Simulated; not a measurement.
System: CdO (space group P6_3mc).

Method: plane-wave DFT, no spin polarisation; energies at scaled volumes of the given cell, shape and fractions fixed, counted from the fit's minimum, third-order Birch-Murnaghan fit. All runs: no spin polarisation.

k mesh 8×8×5; occupations Fermi–Dirac; smearing width 0.05 eV; potentials built-in PAW; wave cutoff 420 eV; density cutoff 1680 eV.

What does the calculation give for the energy against volume, with one curve for each functional? The cases: PBEsol; LDA.

The fitted equilibrium volumes, smallest first, are LDA 15.495, PBEsol 16.098 Å³/atom. The fitted bulk moduli, smallest first, are PBEsol 105.9, LDA 118.9 GPa.

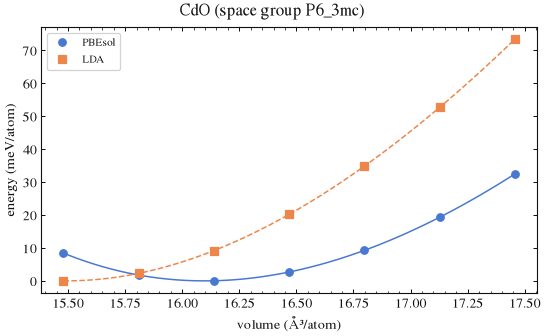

Note: the fit and the printed pressures don't fully agree, or the minimum lies near the end of the range (LDA); shape and atomic fractions are frozen while scaling, which makes layered, chain and framework solids too stiff.

Run times: 16 timed runs behind this (inputs of 4 atoms) needed 2.1 to 19 s of wall time each (median 2.6 s), on 2 threads of Arm Neoverse V2. The hosts were shared, so the times are rough. The program was a development build.
